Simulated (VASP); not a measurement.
## Energy of SiC along an even scaling of the cell

System: SiC (F-43m, 2 atoms in the cell).
Method: Kohn-Sham DFT of a periodic cell, PBE, VASP PAW PBE potentials, recommended, no spin polarisation (VASP 6.6.1).

The 7 runs differ only in the geometry, by an even scaling of the cell at fixed fractional positions. The structure derives from an entry of the Crystallography Open Database.

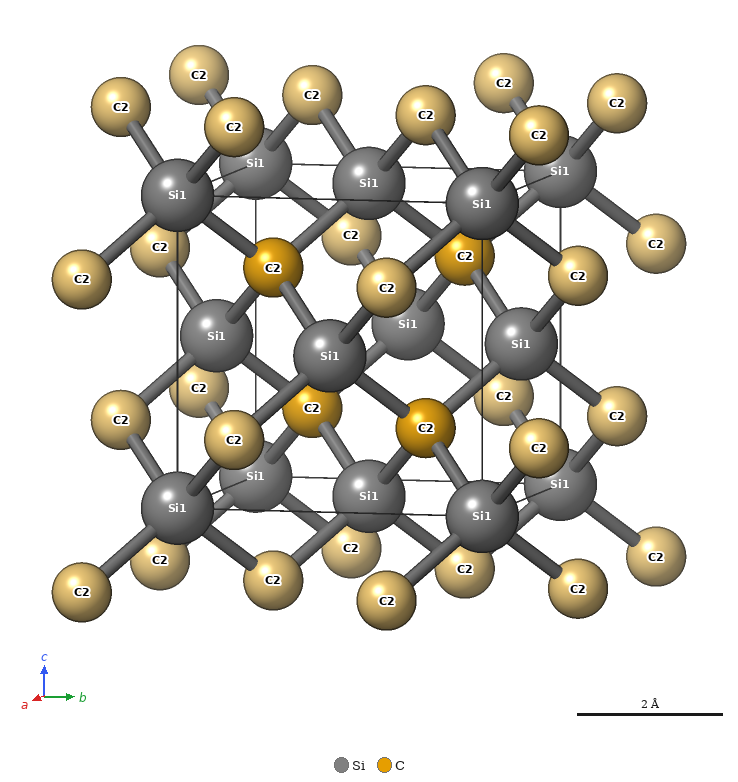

Figure 1. The structure of run 4 (ball-and-stick view of the cell 4 times as large as that of the calculation, set on its symmetry axes, seen slightly off an axis; neighbours outside the cell are drawn fainter; atoms are numbered from 1 in the order of the input).

### INCAR of run 4
```
SYSTEM = SiC
  PREC = Accurate
  ENCUT = 520
  EDIFF = 1E-7
  ISMEAR = -1
  SIGMA = 0.05
  LREAL = .FALSE.
  LASPH = .TRUE.
  NELM = 80
  ALGO = Normal
  ISIF = 2
  LWAVE = .FALSE.
  LCHARG = .TRUE.
  GGA = PE
  LELF = .TRUE.
  LVHAR = .TRUE.
  NBANDS = 11
```

### KPOINTS of run 4
```
regular mesh
0
G
  10 10 10
  0 0 0
```

### POSCAR of run 4
```
SiC
1.0
    0.0000000000      2.1790000000      2.1790000000
    2.1790000000      0.0000000000      2.1790000000
    2.1790000000      2.1790000000      0.0000000000
Si C
1 1
Direct
    0.0000000000      0.0000000000      0.0000000000
    0.7500000000      0.7500000000      0.7500000000
```

Command:
```bash
cat potpaw_PBE.64/Si/POTCAR potpaw_PBE.64/C/POTCAR > POTCAR
mpirun -np 1 vasp_std > vasp.out
```

Run 5 has the same physical settings and fractional positions; its lattice vectors (Å) are:
```
   0.000000    2.193431    2.193431
   2.193431    0.000000    2.193431
   2.193431    2.193431    0.000000
```

### Results, with one run withheld

```csv
run,volume per atom (Å³),"free energy per atom, from the lowest run given (meV)",pressure (GPa),gap on the mesh (eV)
1,9.725,41.49,18.87,1.30
2,9.932,20.82,13.14,1.32
3,10.139,7.21,7.93,1.34
4,10.346,0.00,3.21,1.36
5,10.553,?,?,?
6,10.760,2.49,−4.96,1.39
7,10.967,11.16,−8.49,1.41
```

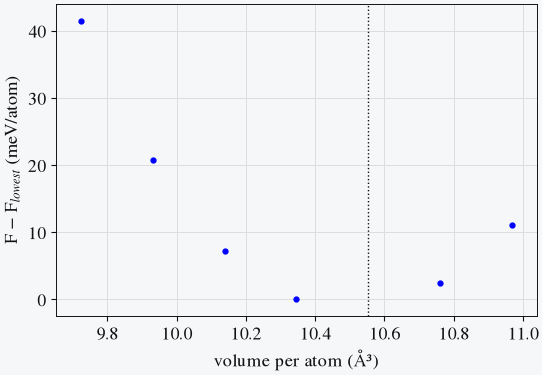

Figure 2. Free energy per atom of the runs given; the dotted line marks run 5.

Fit the runs given and predict run 5.

A cubic polynomial in V^(−2/3) (the Birch–Murnaghan form), fitted to the 6 runs given, misses them by under 0.01 meV per atom. With x = V^(−2/3) − 0.21129 Å⁻², it reads F = 1.181 + 1983.6 x + 3.5879e+05 x² − 91109 x³ (meV per atom). At run 5 it gives −1.39 meV per atom, and the run itself gives −1.39. The slope of the fit gives a pressure −dF/dV of −1.03 GPa there, and the run prints −1.08 GPa. The fit has its minimum at 10.502 Å³ per atom, where V d²F/dV² gives 212 GPa: the bulk modulus at this level, since symmetry fixes the shape and the positions. The gap on the mesh goes, without turning, from 1.30 eV in run 1 to 1.41 eV in run 7; run 5 has 1.38 eV. These are gaps of this functional on this mesh, which can miss the band edges; they aren't the measured gap.

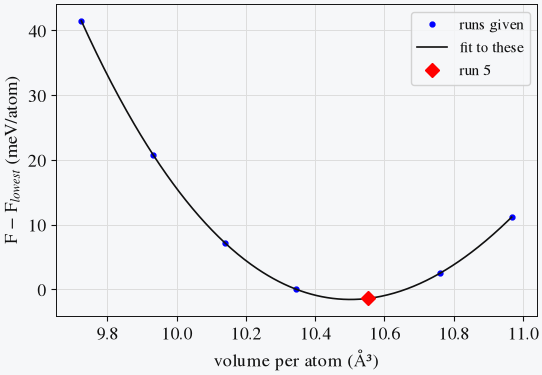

Figure 3. The fit and the withheld run.

### OSZICAR and lines of OUTCAR (run 5)
```
N       E                     dE             d eps       ncg     rms          rms(c)
DAV:   1     0.231122854980E+01    0.23112E+01   -0.38429E+03  1098   0.605E+02
DAV:   2    -0.163240116885E+02   -0.18635E+02   -0.17843E+02  1301   0.108E+02
DAV:   3    -0.168589247713E+02   -0.53491E+00   -0.53388E+00  1291   0.148E+01
DAV:   4    -0.168610019780E+02   -0.20772E-02   -0.20770E-02  1173   0.117E+00
DAV:   5    -0.168610115951E+02   -0.96171E-05   -0.96170E-05  1268   0.732E-02    0.861E+00
DAV:   6    -0.151112233383E+02    0.17498E+01   -0.64572E+00  1163   0.113E+01    0.380E+00
DAV:   7    -0.150678714268E+02    0.43352E-01   -0.36333E-01  1232   0.346E+00    0.175E+00
DAV:   8    -0.150602969257E+02    0.75745E-02   -0.20205E-02  1172   0.942E-01    0.173E-01
DAV:   9    -0.150603883673E+02   -0.91442E-04   -0.17279E-03  1282   0.234E-01    0.112E-01
DAV:  10    -0.150605026765E+02   -0.11431E-03   -0.25593E-04  1166   0.962E-02    0.268E-02
DAV:  11    -0.150605051142E+02   -0.24376E-05   -0.46701E-05  1244   0.351E-02    0.712E-03
DAV:  12    -0.150605055515E+02   -0.43732E-06   -0.22041E-06  1181   0.878E-03    0.119E-03
DAV:  13    -0.150605055758E+02   -0.24305E-07   -0.11719E-07  1145   0.224E-03
   1 F= -.15060506E+02 E0= -.15060506E+02  d E =-.143057E-07
[... from OUTCAR:]
  free energy    TOTEN  =       -15.06050558 eV
  energy without entropy =      -15.06050556  energy(sigma->0) =      -15.06050557
 E-fermi :   8.5927     XC(G=0): -11.2699     alpha+bet :-16.1125
  free  energy   TOTEN  =       -15.0605055758 eV
  energy  without entropy=      -15.0605055615  energy(sigma->0) =      -15.06050557
```

Wall-clock times with 2 atoms in the input: PBE single point, 7.5 s; PBE equation of state (5 runs), 6.9 to 9.6 s each. They ran on one MPI rank of Intel Xeon Platinum 8488C (Sapphire Rapids). This isn't a like-for-like benchmark. The hosts were shared, so the times are rough.
